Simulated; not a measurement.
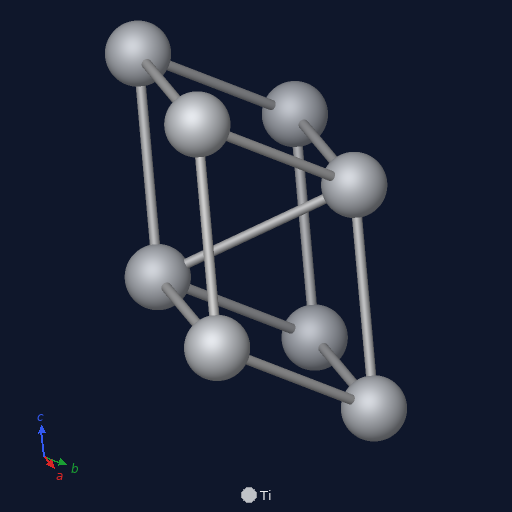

System: Ti, space group Im-3m (No. 229). The picture shows the cell.

Structure:
```
CELL_PARAMETERS angstrom
-1.62589 1.62589 1.62589
1.62589 -1.62589 1.62589
1.62589 1.62589 -1.62589
ATOMIC_POSITIONS crystal
Ti 0.00000 0.00000 0.00000
```

How it was computed, with an electronic-structure code: homogeneous strain of a crystal along one Voigt pattern with engineering shear, fractional coordinates fixed, by plane-wave density functional theory with PAW datasets, free energies less that of the undisturbed cell, pressure positive in compression; scalar-relativistic. Level: r2SCAN, no spin polarisation.

```
       setting                                                          value
   wave cutoff                                                         500 eV
        k mesh                                                       26×26×26
   occupations                                                       Gaussian
smearing width                                                        0.15 eV
       k shift                                         (0, 0, 0) (mesh steps)
         start                                                        relaxed
strain pattern  (1, 0, 0, 0, 0, 0) (xx yy zz yz xz xy with engineering shear)
```

Describe the result: the energy change, tensile stress summed over the strain pattern and pressure against strain. The strain takes the values −0.1000, −0.0750, −0.0500, −0.0250, 0.0000, 0.0250, 0.0500, 0.0750, 0.0875, 0.1000.

The energy rises on both sides of the starting structure, which is therefore the lowest of these points. The energy change is 58.71 meV/atom at strain −0.1000 and 37.17 meV/atom at 0.1000; the lowest computed point is at strain 0.0000 (0.00 meV/atom), and no other minimum shows. The tensile stress summed over the strain pattern rises from −12.8 GPa at strain −0.1000 to 6.5 GPa at 0.1000, and changes sign near 0.002. The pressure falls from 14.0 GPa at strain −0.1000 to −8.7 GPa at 0.1000, and changes sign near 0.001.

| strain | energy change (meV/atom) | tensile stress summed over the strain pattern (GPa) | pressure (GPa) |
| --- | --- | --- | --- |
| −0.1000 | 58.71 | −12.8 | 14.0 |
| −0.0750 | 30.70 | −8.3 | 10.1 |
| −0.0500 | 13.14 | −5.0 | 6.4 |
| −0.0250 | 3.34 | −2.4 | 3.1 |
| 0.0000 | 0.00 | −0.1 | 0.1 |
| 0.0250 | 2.42 | 1.9 | −2.5 |
| 0.0500 | 9.83 | 3.6 | −4.8 |
| 0.0750 | 21.56 | 5.1 | −6.9 |
| 0.0875 | 28.89 | 5.8 | −7.8 |
| 0.1000 | 37.17 | 6.5 | −8.7 |

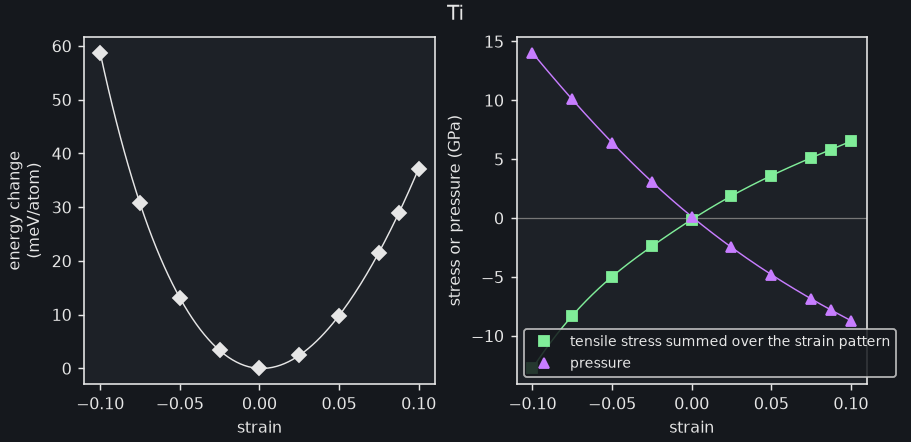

Cost: 10 of the runs behind this (r2SCAN single point) took 12 to 39 s of wall time each (median 31 s), on one thread of Arm Neoverse V1. Launch command: `dft run input.yaml --threads 1 --pin off --max-ram 2560MiB --backend cpu --events-out ev --progress --plain --runs-dir out`. The hosts were shared, so the times are rough. The program was a development build.
